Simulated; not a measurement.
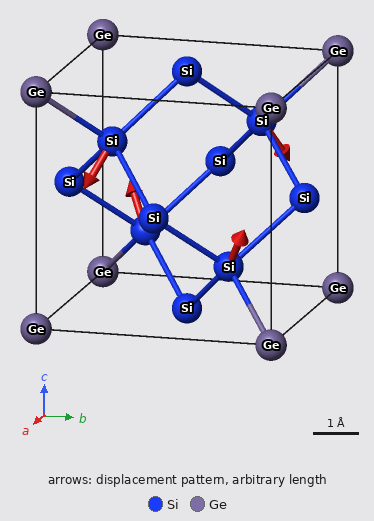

One vibrational mode of crystalline Si$_{7}$Ge at the zone centre. The red arrows are the displacements of the atoms (eigenvector over the root of the mass), of arbitrary overall length and sign. Style: ball-and-stick. Shown: the cell of the calculation, slightly off an axis.

Level of theory: DFT PBEsol, scalar-relativistic, plane waves, PAW. Set-up: plane-wave cutoff 420 eV; k-point mesh 6 × 6 × 6; occupations gaussian; smearing width 0.03 eV; no spin polarisation.

Frequencies are those without the non-analytic (LO–TO) term.

### Describe the mode and give its frequency.

This is the E mode (doubly degenerate; one member of the set is drawn) at 404 cm⁻¹, optical level 5 of 8, counted from below, Raman-active by symmetry. The Si (3c) and Ge atoms stay at rest; atoms of one kind move against one another, with no net shift of their sublattice; it stretches short Si–Si bonds (2.36 Å).

Timing: a run of the PBEsol phonon calculation behind this took 64 s of wall time on 2 threads of Intel Xeon Platinum 8259CL (Skylake/Cascade Lake), with a peak memory of 0.76 GiB. The host was shared with other jobs. The program was a development build.
